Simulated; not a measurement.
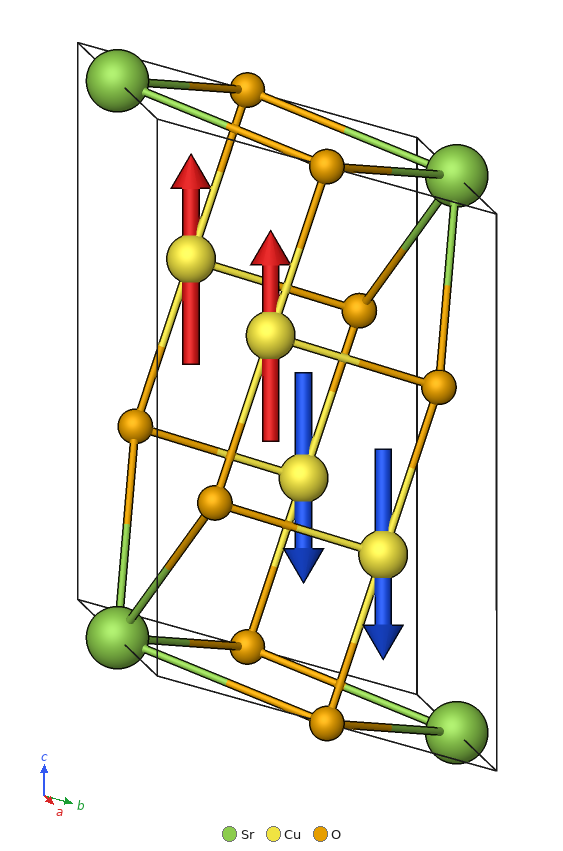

Ball-and-stick drawing of the structure, looking slightly off an axis. The lines enclose the cell (the run's own, in a reduced setting); boundary atoms appear with their images. Arrows are the site magnetic moments above 0.25 μB (those induced on non-metal atoms are left out); longer means larger, and red and blue are up and down (without spin-orbit coupling the axis itself is arbitrary).

This is the lowest state found for SrCu$_{2}$O$_{3}$. The numbers come from DFT, PAW plane waves, r2SCAN+U, using a cutoff energy of 500 eV, k-points about 0.36 Å⁻¹ apart, Methfessel-Paxton smearing of 0.015 eV, U_eff = 2.80 eV on Cu d, collinear spins.

Q: Name the magnetic order and give the moments.

A: Antiferromagnetic (within this cell). Site moments: 1 Cu +0.7 μB and 1 Cu −0.7 μB. The net spin moment of the whole cell is 0.0 μB.

Shown is a structure as deposited in the Crystallography Open Database, scaled to 100.8 % of the listed volume, as it stood before any relaxation. It went into a calculation with the program.

The run behind this (6 atoms in its input) took 2.9 min of wall time on one thread (processor not recorded). The program was a development build.
